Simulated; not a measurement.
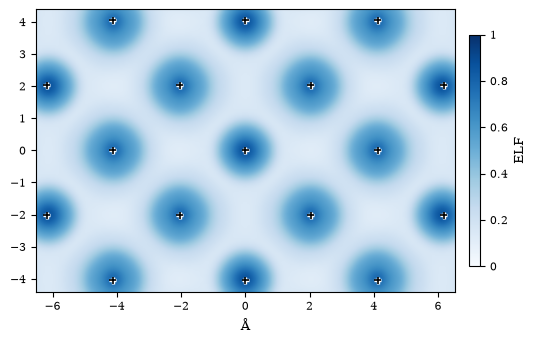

The ELF on a plane through atoms (crosses mark nuclei in the plane).

Theory: DFT PBEsol, scalar-relativistic, plane waves, PAW.

Candidates:
A. AgAu2, a = 2.86 Å, b = 2.86 Å, c = 12.35 Å, α = 90.00°, β = 90.00°, γ = 90.00°. Space group I4/mmm; a cell that goes back to a database of computed crystals (as listed there, or changed since), not necessarily the ambient phase; computed without spin polarisation.
B. Ni (slab), a = 2.45 Å, b = 2.45 Å, c = 23.00 Å, α = 90.00°, β = 90.00°, γ = 120.00°. Spin-polarised.
C. Li, a = 3.33 Å, b = 3.33 Å, c = 3.64 Å, α = 90.00°, β = 90.00°, γ = 90.00°. Space group I4/mmm; changed on purpose from its base cell (biaxial strain in the a-b plane, c and atoms relaxed: -3.0 %).

Q: Which system is this?

A: Candidate A: AgAu2 on the (11̄0) plane of the conventional cell, which holds Ag and Au. Ag–Au (2.88 Å): the ELF is about 0.20 at the midpoint: no shared electron pair shows on this line. Au–Au (2.91 Å): the ELF is about 0.20 at the midpoint (no localised pair shows between them).

Wall times: PBEsol relaxation (4 atoms), 22 s on 2 threads; PBEsol cell relaxation (2 runs, 2 to 3 atoms), 15 s to 4.4 min each on one thread. They ran on Intel Xeon 6975P-C (Granite Rapids) or Intel Xeon Platinum 8124M (Skylake/Cascade Lake). This isn't a like-for-like benchmark. The hosts were shared, so the times are rough. The program was a development build.
